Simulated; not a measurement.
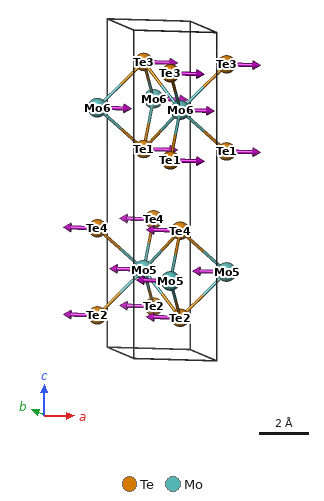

The lowest optical mode of solid Te2Mo, space group P6₃/mmc (No. 194), at the zone centre. The purple arrows are the displacements of the atoms (eigenvector over the root of the mass), of arbitrary overall length and sign. Style: ball-and-stick. Shown: the cell of the calculation, slightly off an axis.

All numbers below come from DFT PBE+D3(BJ), scalar-relativistic, plane waves, PAW. (plane-wave cutoff 420 eV; k-point mesh 12 × 12 × 2; occupations gaussian; smearing width 0.05 eV; no spin polarisation)

Frequencies are those without the non-analytic (LO–TO) term.

### Is this crystal at a minimum with respect to the drawn distortion?

Yes: this softest mode has a real frequency, and so have all others here. That speaks for this wave vector alone: the rest of the zone isn't judged here. This is the E₂g mode (doubly degenerate; one member of the set is drawn) at 31 cm⁻¹, the lowest optical level, Raman-active by symmetry. All motion is along a; whole layers move rigidly against one another; the kinetic energy is shared as Te 73 %, Mo 27 %.

A run of the PBE+D3(BJ) phonon calculation behind this took 2.1 min on 2 threads of Arm Neoverse V1, with a peak memory of 1.1 GiB. Command: `dft run input.yaml --threads 2 --pin off --max-ram 5120MiB --backend cpu --events-out ev --progress --plain --runs-dir out`. The host was shared, and the program was a development build.
